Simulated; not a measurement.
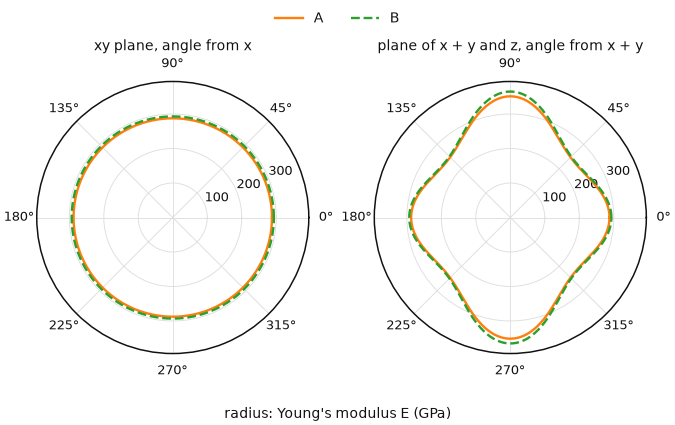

The figure compares two calculations of the directional Young's modulus. The first is for GaN, space group P6_3mc (No. 186).

The given structure:
```yaml
crystal:
  lattice:
    - [3.13992, 0.00000, 0.00000]
    - [-1.56996, 2.71925, 0.00000]
    - [0.00000, 0.00000, 5.11593]
  atoms:
    - { symbol: Ga, position: [0.33333, 0.66667, 0.99926] }
    - { symbol: Ga, position: [0.66667, 0.33333, 0.49926] }
    - { symbol: N, position: [0.33333, 0.66667, 0.37574] }
    - { symbol: N, position: [0.66667, 0.33333, 0.87574] }
```

Method: elastic stress-strain coefficients at zero temperature from small strains of the given cell, Voigt order xx yy zz yz xz xy, Cartesian axes of the cell vectors; plane waves with PAW datasets, Γ-centred k mesh. Level: PBE, no spin polarisation.

- wave cutoff: 420 eV
- k mesh: 12×12×6
- occupations: fixed
- ions: relaxed
- strain amplitude: 0.002

In the second, the cell is expanded by 3.2 % in volume, to 11.27 Å³/atom.

Which of A and B is the second calculation, and what did the change do?

Answer. A. The bulk modulus falls from 235.7 to 206.8 GPa (−12 %), the shear modulus hardly changes (105.5 and 105.6 GPa), the least Young's modulus over all directions hardly changes (247.9 and 245.2 GPa) and the largest falls from 365.2 to 351.4 GPa (−3.8 %). The shift of the bulk modulus amounts to a pressure derivative K′ = −d ln K/d ln V of 4.13.

Cost: two timed runs behind this (PBE elastic-constant; inputs of 4 atoms) took 2.8 min of wall time each, on one thread of AMD EPYC 9R45 (Zen 5). Launch command: `dft run input.yaml --threads 1 --pin off --max-ram 3072MiB --backend cpu --events-out ev --progress --plain --runs-dir out`. The hosts were shared, so the times are rough. The program was a development build.
